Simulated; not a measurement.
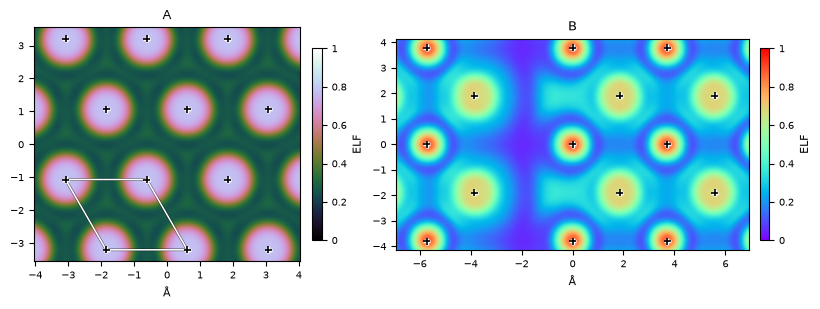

The electron localisation function of 2 systems, each on a plane through atoms (crosses mark nuclei in the plane).

These are results of an electronic-structure code, DFT PBEsol, scalar-relativistic, plane waves, PAW, not measurements.

System 1: Rh, the (001) plane of the conventional cell. Space group P6₃/mmc; a cell that goes back to a database of computed crystals (as listed there, or changed since), not necessarily the ambient phase; computed pressure about 24 GPa in this cell; computed without spin polarisation.

System 2: FePt, the (110) plane of the conventional cell. Space group P4mm; not relaxed (largest force 0.7 eV/Å); computed pressure about −5 GPa in this cell; spin-polarised.

**Match each panel to its system.**

Panel A is system 1, Rh: the plane holds Rh. Rh–Rh (2.46 Å): the ELF is about 0.25 at the midpoint (no localised pair shows between them). Panel B is system 2, FePt: the plane holds Fe and Pt. Fe–Pt (2.66 Å): the ELF is about 0.30 at the midpoint.

Time and hardware: of two timed runs behind this (PBEsol single point; inputs of 2 to 6 atoms), the shorter took 7.6 s of wall time and the longer 1.9 min, on 1 to 2 threads of AMD EPYC 9R45 (Zen 5). The hosts were shared, and the program was a development build.
